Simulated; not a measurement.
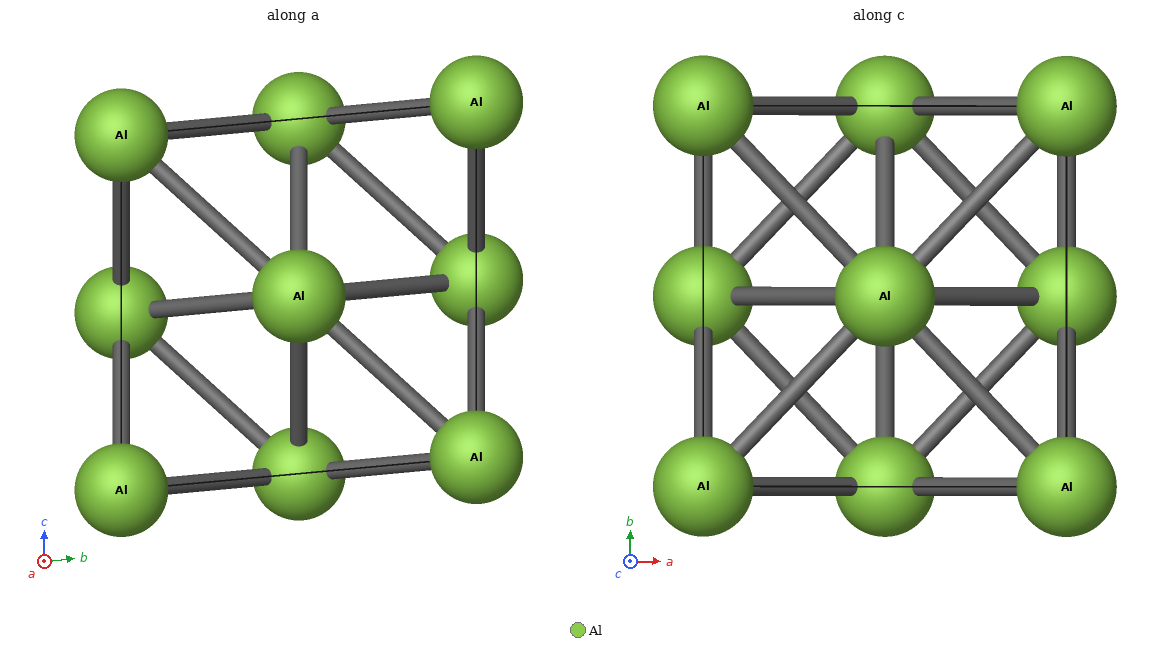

Crystal structure, ball-and-stick style, seen along the a axis and along the c axis. The wireframe shows the drawn cell (a repeat of the simulation cell).

Al, a = 3.87 Å, b = 4.07 Å, c = 4.05 Å, α = 84.70°, β = 90.07°, γ = 90.07°.

All computed values are from DFT PBE, scalar-relativistic, plane waves, PAW. Settings: a basis cut at 420 eV, k-points about 0.29 Å⁻¹ apart, Gaussian smearing of 0.1 eV, no spin polarisation.

### Metal or not?

No gap: in this calculation bands cross the Fermi level.

### What is the computed pressure?

The computed pressure is 4.1 GPa (compressed: it would expand). The stress isn't hydrostatic: its largest component is 6.4 GPa in size.

The cell started as a structure based on an entry of the Crystallography Open Database. The cell was then strained or its atoms displaced on purpose. It was run through an electronic-structure code as a DFT input.

At this level of theory the cell isn't at rest (compressed, at 4 GPa), so its distances can differ from those at equilibrium, the more so the softer the solid.

Time and hardware: the PBE single point behind this (2 atoms in its input) took 2.9 s of wall time on 4 threads of AMD EPYC 7R43 (Zen 3), with a peak memory of 0.49 GiB. The host was shared with other jobs. The program was a development build.
